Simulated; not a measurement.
# What a change does: single-point calculation on TaN

System: TaN (P3m1, 2 atoms in the cell).
Method of the first run: DFT r2SCAN, scalar-relativistic, plane waves, PAW, no spin polarisation.

The structure derives from an entry of the Crystallography Open Database. Text and figures count atoms from 1; the logs count them from 0 in places.

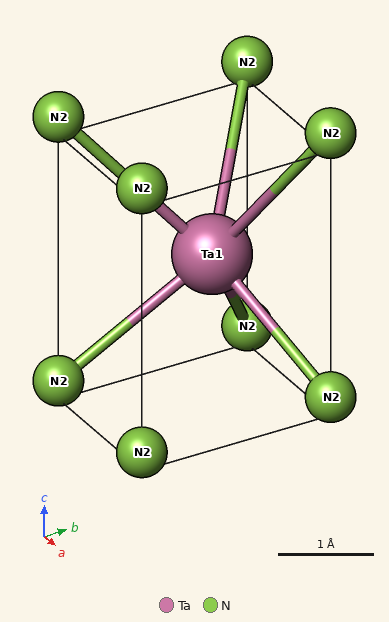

Fig. 1: The structure (ball-and-stick view of the cell of the calculation, seen slightly off an axis; atoms are numbered from 1 in the order of the input). An atom can appear more than once, as a periodic image. Near neighbours in the periodic cell (some may lie outside the picture): Ta has 6 N at 2.10 to 2.36 Å and 8 Ta at 2.88 to 2.94 Å; N has 6 Ta at 2.10 to 2.36 Å.

**Input file, the first run**
```yaml
crystal:
  lattice:
    - [2.9361543272, 0.0, 0.0]
    - [-1.4680771636, 2.5427842368, 0.0]
    - [0.0, 0.0, 2.8846185526]
  atoms:
    - { symbol: Ta, position: [0.3333333333, 0.6666666667, 0.5] }
    - { symbol: "N", position: [0.0, 0.0, 0.0693332572] }
basis:
  ecutwfc: 500
kpoints:
  mp_grid: { grid: [24, 24, 20] }
hamiltonian:
  xc: r2scan
scf:
  occupations: { method: gaussian, width: 0.15 }
output:
  forces: true
  stress: true
  eigenvalues: true
```

Launched with:
```bash
dft run input.yaml --threads 1 --pin off --max-ram 2560MiB --backend cpu --events-out ev --progress --plain --runs-dir out
```

Hardware: 1 thread of Intel Xeon @ 2.50GHz (Skylake/Cascade Lake), 32 GiB of memory available, shared host.

**Output, shortened to warnings, some set-up lines, iterations and results (the first run)**
```
Basis set: ecut = 500 eV, 551 PW (Γ), exchange–correlation on 96×96×96 points (64 copies of the dense FFT grid, shifted against one another)
Symmetry: 6 space group operations
k-points: 1103 of 11520 (time reversal used)
Initial density: superposition of atomic densities (neutral atoms: chi_scale 0, normalization atom), corrected by the library's trained network
[...]
SCF iter   1: F=—  HF=-10331.401762 eV  |F-HF|=—  |Δ(HF+E_count)|=         —  Δρ=1.14e-2  dr2=9.68e-3  dr2_τ=1.29e-1  ethr=1.77e-3  ⟨swp⟩=5.7  Hψ=76521  notcnv=0
SCF iter   2: F=—  HF=-10331.499409 eV  |F-HF|=—  |Δ(HF+E_count)|=   9.76e-2  Δρ=8.64e-3  dr2=8.68e-3  dr2_τ=6.85e-4  ethr=5.38e-5  ⟨swp⟩=2.0  Hψ=33546  notcnv=0
SCF iter   3: F=—  HF=-10331.503464 eV  |F-HF|=—  |Δ(HF+E_count)|=   4.06e-3  Δρ=4.66e-3  dr2=3.62e-3  dr2_τ=5.31e-4  ethr=4.82e-5  ⟨swp⟩=2.0  Hψ=19830  notcnv=0
SCF iter   4: F=—  HF=-10331.503207 eV  |F-HF|=—  |Δ(HF+E_count)|=   2.57e-4  Δρ=2.33e-3  dr2=1.19e-3  dr2_τ=8.06e-5  ethr=2.01e-5  ⟨swp⟩=2.0  Hψ=17494  notcnv=0
SCF iter   5: F=—  HF=-10331.503031 eV  |F-HF|=—  |Δ(HF+E_count)|=   1.76e-4  Δρ=5.26e-4  dr2=5.77e-5  dr2_τ=4.01e-6  ethr=6.64e-6  ⟨swp⟩=2.5  Hψ=18709  notcnv=0
SCF iter   6: F=—  HF=-10331.503025 eV  |F-HF|=—  |Δ(HF+E_count)|=   5.58e-6  Δρ=4.82e-5  dr2=5.65e-7  dr2_τ=6.91e-8  ethr=3.21e-7  ⟨swp⟩=2.0  Hψ=19573  notcnv=0
SCF iter   7: F=-10331.503025 eV  HF=-10331.503025 eV  |F-HF|=5.82e-10  |Δ(HF+E_count)|=   8.50e-8  Δρ=7.54e-6  dr2=7.80e-9  dr2_τ=1.55e-9  ethr=5.56e-10  ⟨swp⟩=6.1  Hψ=71068 …
SCF 1 converged in 7 iterations: F = -10331.503025 eV  dr2 = 7.80e-9
SCF converged after 7 iterations
Free energy (F): -10331.503025 eV
Harris-Foulkes:  -10331.503025 eV  (|F-HF|=5.82e-10)
Internal energy: -10331.502291 eV  (E = F + TS)
E sigma→0 (E₀):  -10331.502658 eV
Entropy (-TS):   -0.000734 eV (-0.367 meV/atom)
Fermi energy:    20.427633 eV
--- Per-component energies (eV) ---
  E_band       = -67.941023
  E_kinetic    = 502.863997
  E_local      = -615.259356  (includes V_loc(G=0)·N_el)
  E_nonlocal   = 59.994153
  E_hartree    = 209.272562
  E_xc         = -266.116207
  E_vxc        = -308.997953  (∫ρ·V_xc dr)
  E_paw        = -8552.485628  (= ΣΔE_a)
  E_vpaw       = -140.979161  (= ΣTr[D̂ρ^β])
  E_aug_tail   = 0.000115  (compensation charges beyond the density's cutoff)
  E_vtau       = 15.890727  (kinetic-family band-sum trace: ∫τ·v_τ [+ j·A + Jᵃ·Aᵃ] dr)
  E_ewald      = -1668.986082
  E_core_change = -0.785845  (= ΣΔE_core)
  E_smearing   = -0.000734  (= −TS)
  E_closure    = 0.000000  (closes the sum)
  Σ components = -10331.503025   (vs F -10331.503025, Δ=0.00e0)
--- Forces (eV/Å), atoms counted from 1 ---
  atom   1  Ta     0.00000000     0.00000000     3.13004626
  atom   2  N     -0.00000000     0.00000000    -3.13007400
  max |Σ_I F_I| component: 2.77e-5 eV/Å
--- Stress (GPa, compression-positive) ---
        7.914747       0.000000      -0.000000
        0.000000       7.914747       0.000000
       -0.000000       0.000000       9.733620
  P = ⅓ Tr σ = 8.5210 GPa (85.210 kbar)
```

The input of the second run differs as follows (lines with − go, lines with + come):
```diff
-    - { symbol: "N", position: [0.0, 0.0, 0.0693332572] }
+    - { symbol: "N", position: [0.0, 0.0, -0.0606666] }
```

Predict how the results change.

With the same functional and potentials, the second run lies 36.4 meV per atom lower. The pressure goes from 8.52 to 6.53 GPa. The largest force goes from 3.130 to 2.697 eV/Å. The number of SCF iterations is the same.

**Output, shortened to warnings, some set-up lines, iterations and results (the second run)**
```
Basis set: ecut = 500 eV, 551 PW (Γ), exchange–correlation on 96×96×96 points (64 copies of the dense FFT grid, shifted against one another)
Symmetry: 6 space group operations
k-points: 1103 of 11520 (time reversal used)
Initial density: superposition of atomic densities (neutral atoms: chi_scale 0, normalization atom), corrected by the library's trained network
[...]
SCF iter   1: F=—  HF=-10331.474290 eV  |F-HF|=—  |Δ(HF+E_count)|=         —  Δρ=1.13e-2  dr2=9.62e-3  dr2_τ=1.27e-1  ethr=1.77e-3  ⟨swp⟩=5.6  Hψ=76138  notcnv=0
SCF iter   2: F=—  HF=-10331.572250 eV  |F-HF|=—  |Δ(HF+E_count)|=   9.80e-2  Δρ=8.64e-3  dr2=8.71e-3  dr2_τ=6.70e-4  ethr=5.34e-5  ⟨swp⟩=2.0  Hψ=33662  notcnv=0
SCF iter   3: F=—  HF=-10331.576439 eV  |F-HF|=—  |Δ(HF+E_count)|=   4.19e-3  Δρ=4.88e-3  dr2=4.14e-3  dr2_τ=5.96e-4  ethr=4.84e-5  ⟨swp⟩=2.0  Hψ=19839  notcnv=0
SCF iter   4: F=—  HF=-10331.576040 eV  |F-HF|=—  |Δ(HF+E_count)|=   4.00e-4  Δρ=2.48e-3  dr2=1.35e-3  dr2_τ=9.17e-5  ethr=2.30e-5  ⟨swp⟩=1.9  Hψ=17632  notcnv=0
SCF iter   5: F=—  HF=-10331.575840 eV  |F-HF|=—  |Δ(HF+E_count)|=   2.00e-4  Δρ=5.58e-4  dr2=6.44e-5  dr2_τ=4.55e-6  ethr=7.52e-6  ⟨swp⟩=2.4  Hψ=18608  notcnv=0
SCF iter   6: F=—  HF=-10331.575833 eV  |F-HF|=—  |Δ(HF+E_count)|=   6.84e-6  Δρ=5.71e-5  dr2=7.64e-7  dr2_τ=8.61e-8  ethr=3.58e-7  ⟨swp⟩=2.0  Hψ=19619  notcnv=0
SCF iter   7: F=-10331.575833 eV  HF=-10331.575833 eV  |F-HF|=3.38e-9  |Δ(HF+E_count)|=   1.01e-7  Δρ=8.05e-6  dr2=1.06e-8  dr2_τ=1.50e-9  ethr=5.56e-10  ⟨swp⟩=3.5  Hψ=61023  …
SCF 1 converged in 7 iterations: F = -10331.575833 eV  dr2 = 1.06e-8
SCF converged after 7 iterations
Free energy (F): -10331.575833 eV
Harris-Foulkes:  -10331.575833 eV  (|F-HF|=3.38e-9)
Internal energy: -10331.575129 eV  (E = F + TS)
E sigma→0 (E₀):  -10331.575481 eV
Entropy (-TS):   -0.000704 eV (-0.352 meV/atom)
Fermi energy:    20.384172 eV
--- Per-component energies (eV) ---
  E_band       = -67.949307
  E_kinetic    = 502.523145
  E_local      = -612.481305  (includes V_loc(G=0)·N_el)
  E_nonlocal   = 59.866505
  E_hartree    = 208.028120
  E_xc         = -266.054887
  E_vxc        = -308.897244  (∫ρ·V_xc dr)
  E_paw        = -8552.413642  (= ΣΔE_a)
  E_vpaw       = -140.893962  (= ΣTr[D̂ρ^β])
  E_aug_tail   = 0.000115  (compensation charges beyond the density's cutoff)
  E_vtau       = 15.876229  (kinetic-family band-sum trace: ∫τ·v_τ [+ j·A + Jᵃ·Aᵃ] dr)
  E_ewald      = -1670.257334
  E_core_change = -0.785845  (= ΣΔE_core)
  E_smearing   = -0.000704  (= −TS)
  E_closure    = 0.000000  (closes the sum)
  Σ components = -10331.575833   (vs F -10331.575833, Δ=0.00e0)
--- Forces (eV/Å), atoms counted from 1 ---
  atom   1  Ta    -0.00000000     0.00000000    -2.69658106
  atom   2  N      0.00000000     0.00000000     2.69662291
  max |Σ_I F_I| component: 4.18e-5 eV/Å
--- Stress (GPa, compression-positive) ---
        5.963017       0.000000      -0.000000
        0.000000       5.963017       0.000000
       -0.000000       0.000000       7.659443
  P = ⅓ Tr σ = 6.5285 GPa (65.285 kbar)
```

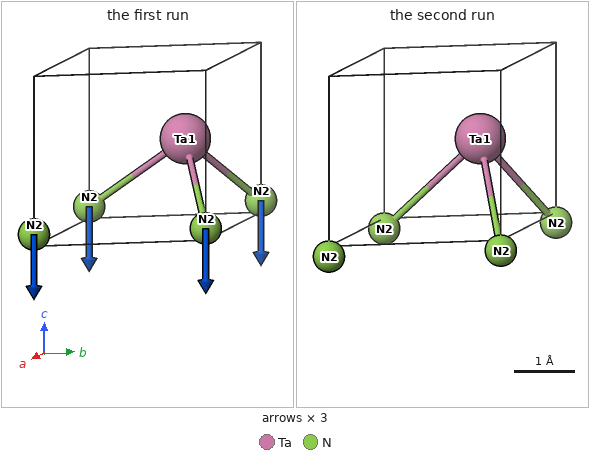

Fig. 2: The two input geometries at one scale (ball-and-stick view of the cell of the calculation, seen slightly off an axis). The blue arrows on the first give the shifts of the atoms relative to the cell, magnified 3 times. The largest move is that of N2, 0.37 Å. Ta stays in place. The lattice vectors keep their values. Among the contacts that change: Ta1–N2 2.360 → 2.117 Å.

**The two runs side by side**

```tsv
quantity	the first run	the second run
outcome	converged	converged
free energy per atom (eV)	−5165.7515	−5165.7879
gap on the mesh (eV)	0.00	0.00
pressure (GPa)	8.52	6.53
largest force (eV/Å)	3.130	2.697
SCF iterations	7	7
irreducible k-points	1103	1103
plane waves at Γ	551	551
wall time (shared host)	50 s	53 s
```

For both runs: Spin–orbit coupling is left out, which matters for Ta. For the first run: The cell is under a pressure of 8.5 GPa at this level, so it is not at its volume of zero pressure. For the second run: The cell is under a pressure of 6.5 GPa at this level, so it is not at its volume of zero pressure.
